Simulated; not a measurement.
Given this structure:

Space group Fm-3m (No. 225). a = 5.389 Å, b = 5.389 Å, c = 5.389 Å, α = 90.00°, β = 90.00°, γ = 90.00°
```json
{"atom": "Ca", "site": "4a", "symmetry": "m-3m", "x": "0.0000", "y": "0.0000", "z": "0.0000"}
{"atom": "F", "site": "8c", "symmetry": "-43m", "x": "0.2500", "y": "0.7500", "z": "0.7500"}
```

### Give a crystallographic description of this input.

Its composition is CaF$_{2}$. The atoms follow space group Fm-3m (No. 225); the Bravais lattice is face-centred cubic. The prototype is fluorite (CaF₂ type). In the cell are 4 Ca, 8 F, which makes 4 formula units. The coordination shell of Ca holds eight F in a cubic arrangement at 2.33 Å. F bonds to four Ca in a tetrahedral arrangement at 2.33 Å. The bonds build a three-dimensional framework.

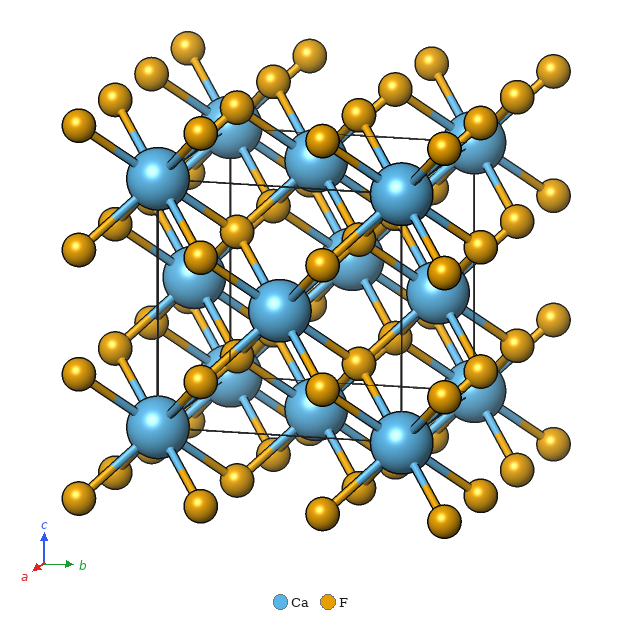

This ball-and-stick model is shown slightly off an axis. Atoms at the boundary of the conventional unit cell (the box) are drawn once for each face, edge or corner they touch. Outside the box, the atoms bonded to those within are drawn. Colours: calcium blue, fluorine orange.

The structure was taken from a structure as deposited in the Crystallography Open Database. The cell was then strained or its atoms displaced on purpose. It was run through an electronic-structure code as a DFT input.

The run behind this (3 atoms in its input) took 2.2 s (wall time) on one thread of Arm Neoverse V1, with a peak memory of 0.3 GiB. Launch command: `dft run input.yaml --threads 1 --pin off --max-ram 6144MiB --backend cpu --events-out ev --progress --plain --runs-dir out`. The host was shared, so the time is rough. The program was a development build.
